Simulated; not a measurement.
# MnSi₃₀ (cell with a defect): what the fields show

The calculation's input:

```
crystal:
  lattice:
    - [-5.4700936587, 5.4700936587, -5.4700936587]
    - [5.4700936587, 5.4700936587, 5.4700936587]
    - [5.4700936587, -5.4700936587, -5.4700936587]
  atoms:
    - { symbol: Mn, position: [0.25, 0.25, 0.75], spin: 4.0 }
    - { symbol: Si, position: [0.0, 0.5, 0.75] }
    - { symbol: Si, position: [0.5, 0.25, 0.5] }
    - { symbol: Si, position: [0.75, 0.75, 0.75] }
    - { symbol: Si, position: [0.25, 0.5, 0.5] }
    - { symbol: Si, position: [0.5, 0.0, 0.75] }
    - { symbol: Si, position: [0.0, 0.75, 0.5] }
    - { symbol: Si, position: [0.75, 0.25, 0.25] }
    - { symbol: Si, position: [0.5, 0.5, 0.25] }
    - { symbol: Si, position: [0.75, 0.0, 0.5] }
    - { symbol: Si, position: [0.0, 0.25, 0.0] }
    - { symbol: Si, position: [0.25, 0.75, 0.25] }
    - { symbol: Si, position: [0.0, 0.0, 0.25] }
    - { symbol: Si, position: [0.75, 0.5, 0.0] }
    - { symbol: Si, position: [0.5, 0.75, 0.0] }
    - { symbol: Si, position: [0.25, 0.0, 0.0] }
    - { symbol: Si, position: [0.25, 0.25, 0.5] }
    - { symbol: Si, position: [0.0, 0.5, 0.5] }
    - { symbol: Si, position: [0.5, 0.25, 0.25] }
    - { symbol: Si, position: [0.75, 0.75, 0.5] }
    - { symbol: Si, position: [0.25, 0.5, 0.25] }
    - { symbol: Si, position: [0.5, 0.0, 0.5] }
    - { symbol: Si, position: [0.0, 0.75, 0.25] }
    - { symbol: Si, position: [0.75, 0.25, 0.0] }
    - { symbol: Si, position: [0.75, 0.0, 0.25] }
    - { symbol: Si, position: [0.0, 0.25, 0.75] }
    - { symbol: Si, position: [0.25, 0.75, 0.0] }
    - { symbol: Si, position: [0.0, 0.0, 0.0] }
    - { symbol: Si, position: [0.75, 0.5, 0.75] }
    - { symbol: Si, position: [0.5, 0.75, 0.75] }
    - { symbol: Si, position: [0.25, 0.0, 0.75] }
basis:
  ecutwfc: 420
  xc_grid: 2
kpoints:
  mp_grid: { grid: [2, 2, 2], shift: [0.5, 0.5, 0.5] }
hamiltonian:
  xc: pbe
scf:
  occupations: { method: gaussian, width: 0.02 }
output:
  forces: true
  stress: false
  eigenvalues: true
  populations: true
  write_density: true
  write_potential: true
  elf: true
  volumetric_format: npy
magnetization:
  spin_polarized: true
relax:
  adjacent_minimum: "off"
  f_tol: 0.02
  max_steps: 60
```

Launched as:

```sh
dft run input.yaml --threads 4 --pin off --max-ram 10240MiB --backend cpu --events-out ev --progress --plain --runs-dir out
```

The fields are those of the run's last geometry, not of the input's.

Spin-polarised.

All numbers below come from an electronic-structure code, DFT PBE, scalar-relativistic, plane waves, PAW.

The density is the valence pseudo-density of a PAW calculation; it isn't the true density close to the nuclei.

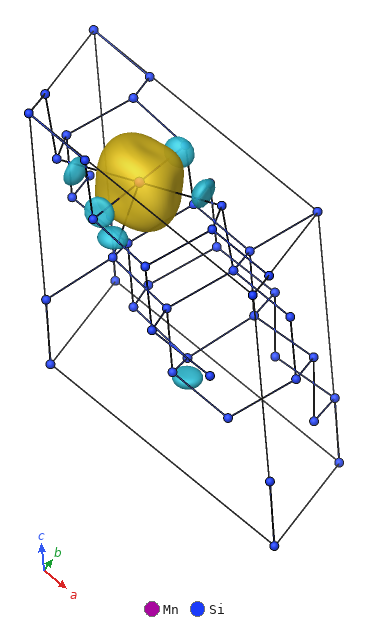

Figure 1. Isosurfaces of the spin density at +0.02 (yellow) and −0.02 e/Å³ (cyan), seen slightly off an axis. Sticks mark near contacts.

**Where is the spin, and how is it ordered?**

The largest spin moments sit on Mn: +3.4 μB in one cell of 31 atoms: a single local moment. The cell of the calculation (31 atoms) carries 3.5 μB of net spin moment.

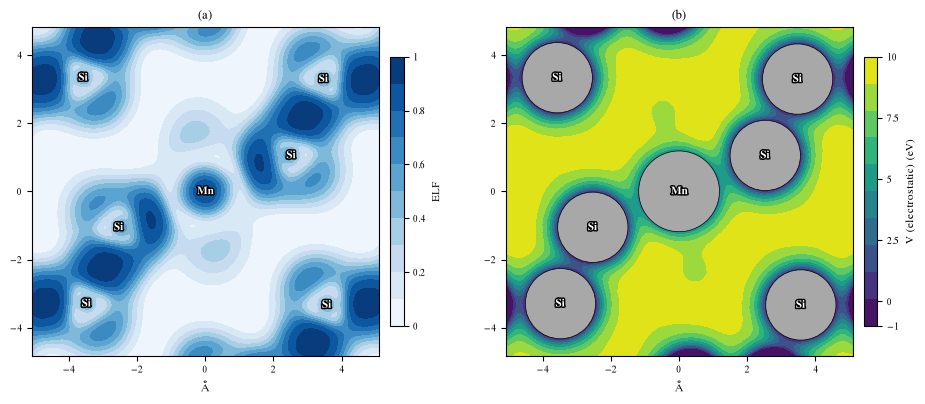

Figure 2. (a) electron localisation function; (b) electrostatic potential (local pseudopotential plus Hartree) felt by an electron on the (101̄) plane of the calculation cell. Grey discs cover the atomic cores in the potential map.

**Interpret the plot.**

The section cuts through Mn and Si sites. Mn–Si (2.74 Å): the ELF peaks at about 0.90 in the valence shell of Si, 1.0 Å from its nucleus, and is about 0.70 at the midpoint. Si–Si (2.43 Å): the ELF peaks at about 0.95 between the atoms. The features right at Mn lie inside the PAW spheres, where the map follows smoothed inner orbitals and isn't to be read closely. Outside the cores the potential energy rises away from the atoms and is highest about 2.4 Å from the nearest atoms; its zero is arbitrary.

**Does the calculation make it a metal, or give it a gap?**

It is metallic or semimetallic at this level of theory: no gap opens.

Time and hardware: a run of the PBE relaxation behind this (31 atoms in its input) took 1.8 min of wall time on 4 threads of Arm Neoverse V2, with a peak memory of 1.6 GiB. The host was shared, so the time is rough. The program was a development build.
